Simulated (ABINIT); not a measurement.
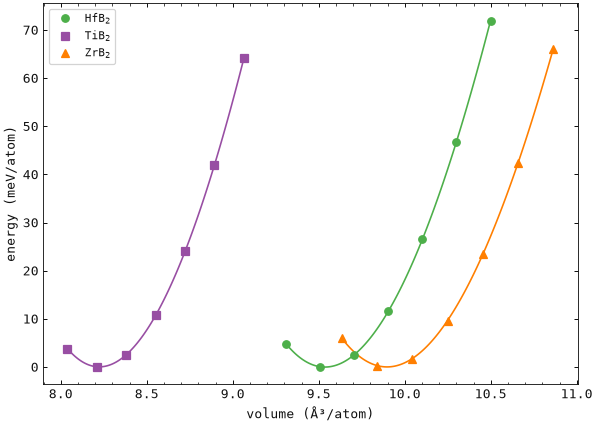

Plotted: energy against volume, with one curve for each compound, for HfB₂, TiB₂ and ZrB₂ (all in space group P6/mmm (No. 191)).

Calculation (ABINIT 10.8.3): plane-wave DFT, no spin polarisation; energies at scaled volumes of the given cell, shape and fractions fixed, counted from the fit's minimum, third-order Birch-Murnaghan fit. Level: LDA-PZ.

k mesh 10×10×8; occupations Fermi–Dirac; smearing width 0.05 eV; potentials JTH PAW LDA v2.0.

Settings that differ: HfB2: wave cutoff 463 eV; TiB2: wave cutoff 408 eV; ZrB2: wave cutoff 463 eV.

Order the curves by fitted equilibrium volume, smallest first.

Answer. TiB₂ 8.224, HfB₂ 9.536, ZrB₂ 9.897 Å³/atom.

Limits of the calculation: pressures at fixed basis lie under the slope of the energies; the atomic fractions, and in a volume scan the shape, are frozen while scaling, which makes layered, chain and framework solids too stiff.

Run times: 3 timed runs behind this (LDA-PZ equation of state; inputs of 3 atoms) took 89 s to 1.7 min of wall time each, on one thread of various Arm Neoverse and Intel Xeon processors. Launch command: `abinit run.abi > log 2>&1`. The hosts were shared with other jobs, which can slow a run.
